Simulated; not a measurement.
# Bi: band-structure calculation

The run: band-structure calculation of Bi (2 atoms in the cell). Method and program: DFT PBE+D3(BJ), scalar-relativistic, plane waves, PAW, no spin polarisation.

The structure derives from an entry of the Crystallography Open Database.

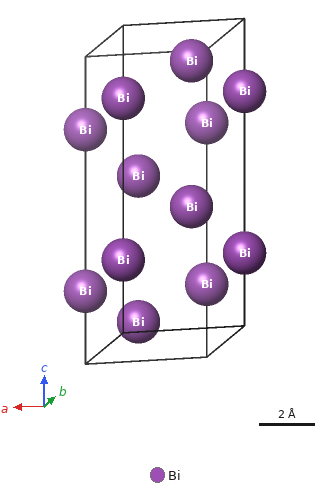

*The structure (spheres-only view of the cell 3 times as large as that of the calculation, set on its symmetry axes, seen at an oblique angle). An atom can appear more than once, as a periodic image.*

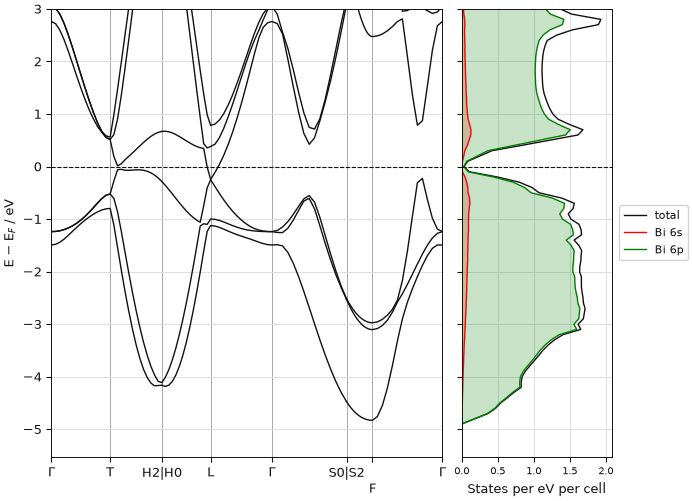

*Band structure along Γ–T–H2|H0–L–Γ–S0|S2–F–Γ and density of states (projected on Löwdin-orthogonalised atomic shells), with energies from the Fermi level.*

Bands cross the Fermi level: a metal at this level of theory.

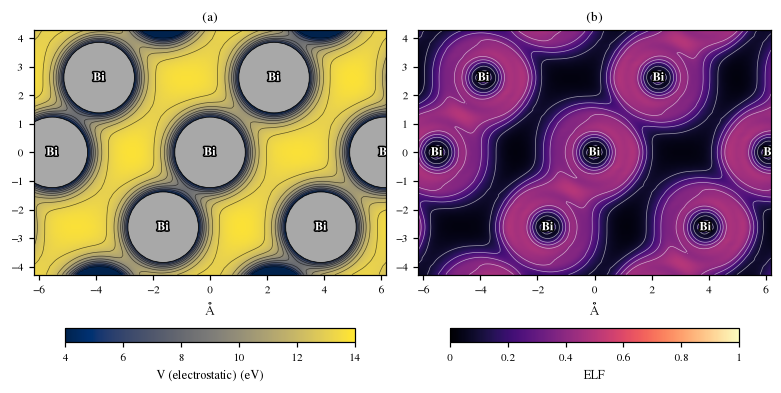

*(a) electrostatic potential (local pseudopotential plus Hartree) felt by an electron; (b) ELF on the (110) plane of the conventional cell. Grey discs, where drawn, cover atomic cores.*

Bi–Bi (3.09 Å): the ELF is about 0.50 at the midpoint, as expected for nearly free electrons, as in a simple metal. Bi–Bi (3.45 Å): the ELF is about 0.25 at the midpoint (no shared electron pair). Outside the cores the potential energy rises away from the atoms and is highest about 2.7 Å from the nearest atoms; outside the discs it spans about 9 eV, and its zero is arbitrary. The plotted fields are those of the smooth pseudo-waves, so they aren't physical inside the PAW spheres.

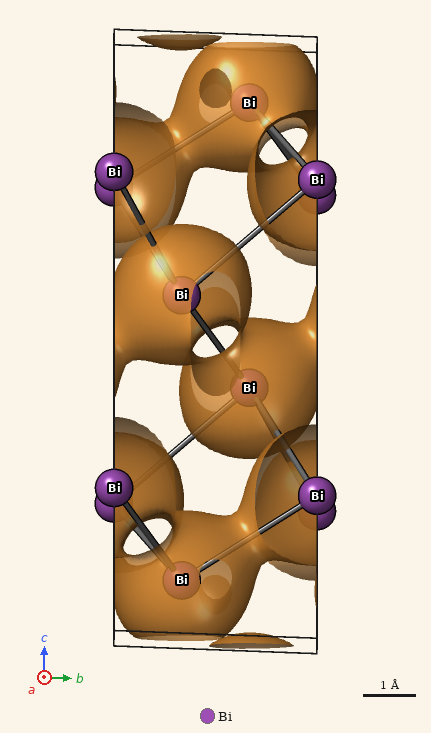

*Isosurface of the valence pseudo-density at 0.2 e/Å³ (orange), seen at an oblique angle. Sticks mark near contacts. The outline is the cell set on symmetry axes.*

At this value the density is joined into sheets; it holds about 85 % of the electrons treated as valence (semicore included). It is pinched off along the Bi–Bi (3.45 Å) contacts. On the grid the lowest density along these lines, outside the cores, is 0.28 e/Å³ (Bi–Bi, 3.09 Å) and 0.15 e/Å³ (Bi–Bi, 3.45 Å).

The input that produced these results follows, with the program's output.

**Input**
```yaml
crystal:
  lattice:
    - [2.2673427694, 1.3090509583, 3.8817322408]
    - [-2.2673427694, 1.3090509583, 3.8817322408]
    - [0.0, -2.6181019165, 3.8817322408]
  atoms:
    - { symbol: Bi, position: [0.237128344, 0.237128344, 0.237128344] }
    - { symbol: Bi, position: [0.762871656, 0.762871656, 0.762871656] }
basis:
  ecutwfc: 420
kpoints:
  mp_grid: { grid: [12, 12, 12] }
  band_path:
    path:
      - [[0.0, 0.0, 0.0], [0.5, 0.5, 0.5], [0.75751562, 0.24248438, 0.5]]
      - [[0.5, -0.24248438, 0.24248438], [0.5, 0.0, 0.0], [0.0, 0.0, 0.0], [0.37124219, -0.37124219, 0.0]]
      - [[0.62875781, 0.0, 0.37124219], [0.5, 0.0, 0.5], [0.0, 0.0, 0.0]]
    npoints: 14
hamiltonian:
  xc: pbe
  dispersion: d3bj
scf:
  occupations: { method: gaussian, width: 0.1 }
  n_extra_bands: 6
output:
  forces: true
  stress: true
  eigenvalues: true
  populations: true
  dos: { projected: true, de: 0.02, nscf_kmesh: { grid: [18, 18, 18] } }
  bader: true
  write_density: true
  write_potential: true
  elf: true
  volumetric_format: npy
```

Launched with:
```bash
dft run input.yaml --threads 1 --pin off --max-ram 2560MiB --backend cpu --events-out ev --progress --plain --runs-dir out
```

**Log**
```
scf.n_extra_bands = 6 over 15 filled bands (N_el = 30.0): the run solves 21 bands
Engine: dft, aarch64-unknown-linux-gnu
Pseudopotentials: kind: paw
Pseudopotential: Bi, paw, valence charge 15, recommended cutoff 420 eV (normal), Bi.paw
Functional definition: PBE
  parameter kappa = 0.804
  parameter beta = 0.06672455060314922
  exchange = pbe_x(kappa = kappa, mu = beta*pi^2/3)
  correlation = pbe_c(beta = beta)
Crystal: 2 atoms, lattice volume = 69.127 Å³
Basis set: ecut = 420 eV, 1333 PW (Γ), exchange–correlation on 64×64×64 points (8 copies of the dense FFT grid, shifted against one another)
Bands: 21, of which v1, the nominal top of the filled ones, is band 15 counted from 1 (14 counted from 0)
Symmetry: 12 space group operations
Space group: R-3m (ITA 166), of the structure as read, at distance tolerance 4.1e-5 Å
k-points: 189 of 1728
Non-local potential: Bi, projectors of the file, l = 0: 2, l = 1: 2, l = 2: 2, l = 3: 2
PAW form: soft (Blöchl's): semilocal exchange-correlation on the pseudo side does not see the compensation charge
PAW one-centre angular grid: Bi, 590 points (default); XC on 64 Gauss nodes
Initial density: superposition of atomic densities (neutral atoms: chi_scale 0, normalization atom), corrected by the library's trained network
Initial wavefunctions: pseudopotential atomic-orbital guess
Functional: x = pbe(κ = 0.804, μ = 0.2195149727645171), c = pbe(β = 0.06672455060314922)
SCF iter   1: F=—  HF=-24793.998960 eV  |F-HF|=—  |Δ(HF+E_count)|=         —  Δρ=1.50e-3  dr2=1.35e-3  ethr=1.77e-3  ⟨swp⟩=6.7  Hψ=20274  notcnv=0  defer=11
preconditioner: auto → Kerker (q_TF=auto, 2.374 Å⁻¹)  [metal: Δε(μ)=0.109 eV  Ē_g=21.914 eV  σ=0.100 eV  W_gap=0.49  n_scr=14 (ndim 8)  ℏωp=24.5 eV  f_vac=0.002  D(μ)=0.23/eV (n_scr^D=0)]
SCF iter   2: F=—  HF=-24793.997810 eV  |F-HF|=—  |Δ(HF+E_count)|=   1.15e-3  Δρ=9.11e-4  dr2=4.25e-4  ethr=4.50e-6  ⟨swp⟩=2.2  Hψ=8271  notcnv=0  defer=12
SCF iter   3: F=—  HF=-24793.997947 eV  |F-HF|=—  |Δ(HF+E_count)|=   1.36e-4  Δρ=2.94e-4  dr2=4.26e-5  ethr=1.42e-6  ⟨swp⟩=2.0  Hψ=6491  notcnv=0  defer=12
SCF iter   4: F=—  HF=-24793.997950 eV  |F-HF|=—  |Δ(HF+E_count)|=   2.66e-6  Δρ=1.29e-4  dr2=1.13e-5  ethr=1.42e-7  ⟨swp⟩=3.0  Hψ=6776  notcnv=0  defer=12
SCF iter   5: F=—  HF=-24793.997953 eV  |F-HF|=—  |Δ(HF+E_count)|=   3.00e-6  Δρ=3.27e-5  dr2=1.18e-6  ethr=3.75e-8  ⟨swp⟩=2.0  Hψ=6492  notcnv=0  defer=12
SCF iter   6: F=-24793.997953 eV  HF=-24793.997953 eV  |F-HF|=5.76e-9  |Δ(HF+E_count)|=   5.41e-8  Δρ=9.02e-6  dr2=8.70e-8  ethr=3.33e-10  ⟨swp⟩=11.9  Hψ=30844  notcnv=0
SCF 1 converged in 6 iterations: F = -24793.997953 eV  dr2 = 8.70e-8
  greatest PAW one-centre occupation: 0.987 electrons in one spin orbital (limit 2), on the Bi atom at site 1 (counted from 0), in its partial waves of l = 2
NSCF: frozen V_eff on 101 k-points
NSCF: frozen V_eff on 580 k-points
SCF converged after 6 iterations
Free energy (F): -24793.997953 eV
Harris-Foulkes:  -24793.997953 eV  (|F-HF|=5.76e-9)
Internal energy: -24793.996802 eV  (E = F + TS)
E sigma→0 (E₀):  -24793.997377 eV
Entropy (-TS):   -0.001150 eV (-0.575 meV/atom)
Fermi energy:    9.974595 eV
--- Per-component energies (eV) ---
  E_band       = -210.542481
  E_kinetic    = 605.229544
  E_local      = -3077.011487  (includes V_loc(G=0)·N_el)
  E_nonlocal   = 1118.973732
  E_hartree    = 1001.429619
  E_xc         = -302.502727
  E_vxc        = -288.469387  (∫ρ·V_xc dr)
  E_paw        = -21326.417649  (= ΣΔE_a)
  E_vpaw       = -572.134560  (= ΣTr[D̂ρ^β])
  E_aug_tail   = -0.000877  (compensation charges beyond the density's cutoff)
  E_ewald      = -2812.772673
  E_disp       = -0.924284  (pairwise vdW)
  E_smearing   = -0.001150  (= −TS)
  E_closure    = 0.000000  (closes the sum)
  Σ components = -24793.997953   (vs F -24793.997953, Δ=0.00e0)
--- Forces (eV/Å), atoms counted from 1 ---
  atom   1  Bi     0.00000000     0.00000000     0.00081990
  atom   2  Bi     0.00000000    -0.00000000    -0.00081990
  max |Σ_I F_I| component: 1.85e-17 eV/Å
--- Stress (GPa, compression-positive) ---
        0.003735       0.000000       0.000000
        0.000000       0.003735       0.000000
        0.000000       0.000000       0.032865
  P = ⅓ Tr σ = 0.0134 GPa (0.134 kbar)
--- Band table (eV; the first three rows and the last of 189) ---
  k-point 0: bands = ["-12.9744", "-12.9744", "-12.8208", "-12.8208", "-12.8098", "-12.6324", "-12.6256", "-12.6256", "-12.4984", "-12.4984", "-3.1627", "2.5901", "8.4816", "8.7351", "8.7351", "12.7350", "13.0268", "13.0268", "15.4902", "15.6587", "15.6587"]
  k-point 1: bands = ["-12.9684", "-12.9675", "-12.8182", "-12.8169", "-12.8063", "-12.6355", "-12.6288", "-12.6281", "-12.5061", "-12.5048", "-3.0965", "2.4271", "8.5163", "8.7386", "8.7523", "12.5708", "12.6922", "12.8324", "15.2200", "15.4762", "15.7403"]
  k-point 2: bands = ["-12.9513", "-12.9474", "-12.8110", "-12.8057", "-12.7958", "-12.6456", "-12.6383", "-12.6347", "-12.5281", "-12.5232", "-2.8993", "1.9801", "8.5856", "8.7546", "8.8206", "11.9011", "12.2387", "12.3544", "14.9992", "15.6515", "16.0577"]
  k-point 188: bands = ["-12.8585", "-12.8585", "-12.7745", "-12.7745", "-12.7584", "-12.6806", "-12.6635", "-12.6635", "-12.6257", "-12.6257", "-1.7266", "-0.1542", "9.1773", "9.4520", "9.4520", "10.4887", "10.4887", "10.5357", "17.2741", "18.9810", "19.1158"]
--- Löwdin populations: 2 sites ---
  site symbol       q [e]
     0     Bi     14.9702
     1     Bi     14.9702
  spilling = 0.001990 (of n_electrons = 30.000000)
--- Bader charges: 2 sites ---
  site symbol  charge [e]  shift [e]
     0     Bi      0.0000     0.0000
     1     Bi      0.0000     0.0000
  estimated error of the sums over rays = 1.4e-4 e
```

**File populations.tsv**
```
# site	symbol	l	j	q
# orbitals = lowdin
# n_electrons = 30.000000
# spilling = 0.001990
0	Bi	0_6S	-	1.884889
0	Bi	1_6P	-	3.088659
0	Bi	2_5D	-	9.996604
1	Bi	0_6S	-	1.884889
1	Bi	1_6P	-	3.088659
1	Bi	2_5D	-	9.996604
```

**Results in brief**

| quantity | value |
| --- | --- |
| outcome | converged |
| space group (tolerance 0.01 Å) | R-3m (166) |
| electrons treated | 30 |
| free energy | −24793.9980 eV |
| Fermi energy | 9.975 eV |
| gap on the k-point mesh | none (metallic) |
| pressure | 0.01 GPa |
| largest force (length of the vector) | 0.001 eV/Å |
| hardware | 1 thread of Arm Neoverse V2, 24 GiB of memory available, shared host |
| wall time | 49 s |
| peak memory | 0.7 GiB |

**Remarks**

Spin–orbit coupling is left out, which matters for Bi.
